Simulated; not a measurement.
Input structure:

```
CELL_PARAMETERS angstrom
5.61069 0.00000 0.00000
0.00000 5.61069 0.00000
0.00000 0.00000 5.61069
ATOMIC_POSITIONS crystal
Al 0.00000 0.00000 0.00000
As 0.25000 0.25000 0.75000
Al 0.00000 0.50000 0.50000
As 0.25000 0.75000 0.25000
Al 0.50000 0.00000 0.50000
As 0.75000 0.25000 0.25000
Al 0.50000 0.50000 0.00000
As 0.75000 0.75000 0.75000
```

Q: Say what kind of structure these coordinates give.

A: Chemical formula AlAs. The structure has F-43m (No. 216) symmetry and a face-centred cubic lattice. Its structure type: zinc blende (sphalerite type). In the cell are 4 Al, 4 As, which makes 4 formula units. Each Al is bonded to four As in a tetrahedral arrangement at 2.43 Å. Each As atom has four Al in a tetrahedral arrangement at 2.43 Å around it. The bonds build a three-dimensional framework.

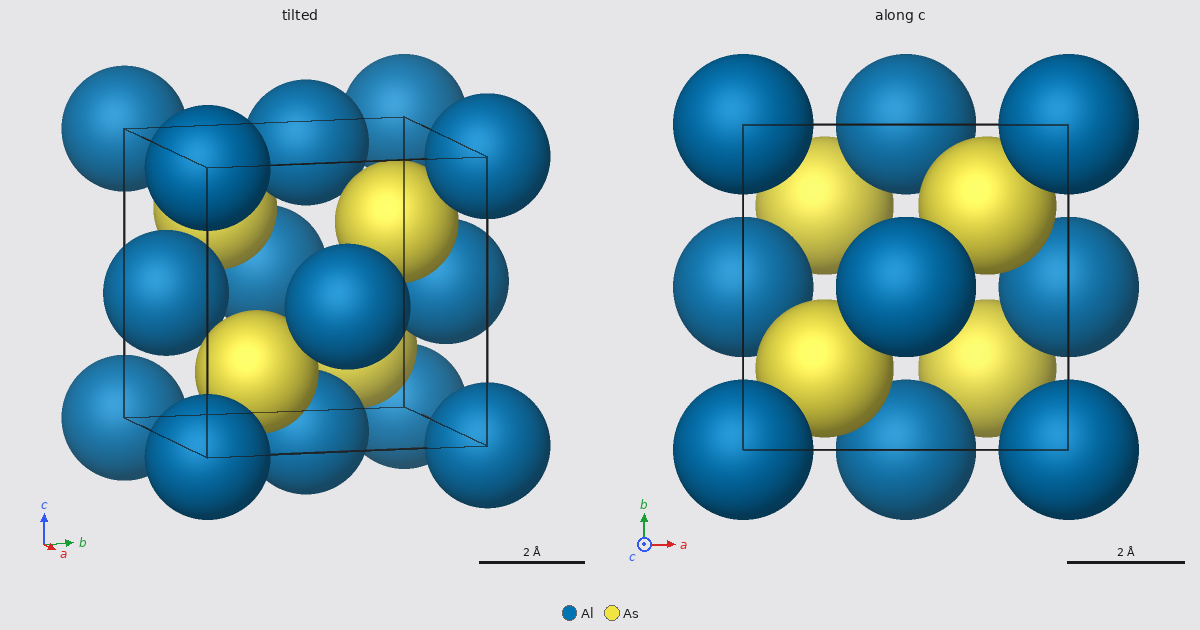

Space-filling representation of a periodic structure, projected slightly off an axis and along the c axis. Atoms at the boundary of the conventional unit cell (the box) are drawn once for each face, edge or corner they touch. Colours: aluminium blue, arsenic yellow.

Provenance: a structure based on an entry of the Crystallography Open Database. The cell was then strained or its atoms displaced on purpose. A calculation with the program used it as input.

At this level of theory the cell isn't at rest (compressed, at 5 GPa), so its distances can differ from those at equilibrium, the more so the softer the solid.

Cost: a run of the PBE single point behind this (2 atoms in its input) took 1.8 s on one thread of Arm Neoverse V1. Command: `dft run input.yaml --threads 1 --pin off --max-ram 2560MiB --backend cpu --events-out ev --progress --plain --runs-dir out`. The host was shared with other jobs. The program was a development build.
